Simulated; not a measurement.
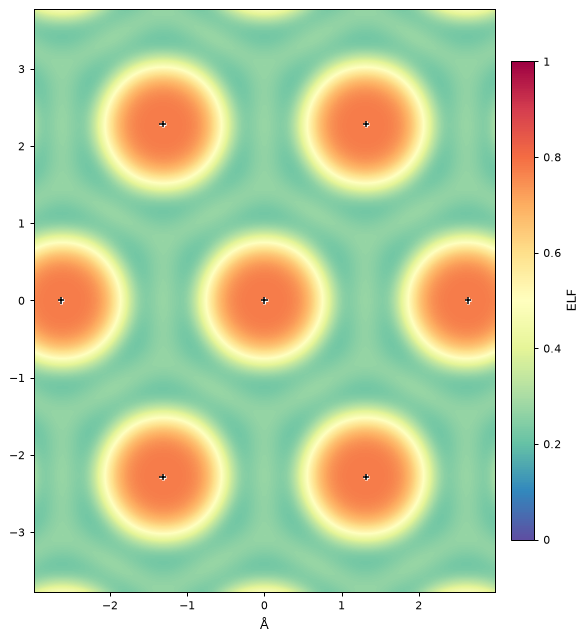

The electron localisation function on a plane through atoms (crosses mark nuclei in the plane).

Method: Kohn-Sham DFT of a periodic cell, LDA, built-in PAW.

Candidates:
A. MoS2, a = 3.12 Å, b = 3.12 Å, c = 21.36 Å, α = 90.00°, β = 90.00°, γ = 120.00°. Space group P-3m1; a cell that goes back to a database of computed crystals (as listed there, or changed since), not necessarily the ambient phase.
B. Rh, a = 2.64 Å, b = 2.64 Å, c = 8.62 Å, α = 90.00°, β = 90.00°, γ = 120.00°. Space group P6₃/mmc; a cell that goes back to a database of computed crystals (as listed there, or changed since), not necessarily the ambient phase; computed pressure about 7 GPa in this cell.

**Which candidate gave the map?**

Candidate B: Rh on the (001) plane of the conventional cell, which holds Rh. Rh–Rh (2.64 Å): the ELF is about 0.25 at the midpoint: no localised pair shows between them.

Timing: of two timed runs behind this (inputs of 4 to 6 atoms), the shorter took 1.5 s of wall time and the longer 39 s, on 2 threads of Arm Neoverse V1 or Intel Xeon Platinum 8488C (Sapphire Rapids). The hosts were shared, and the program was a development build.
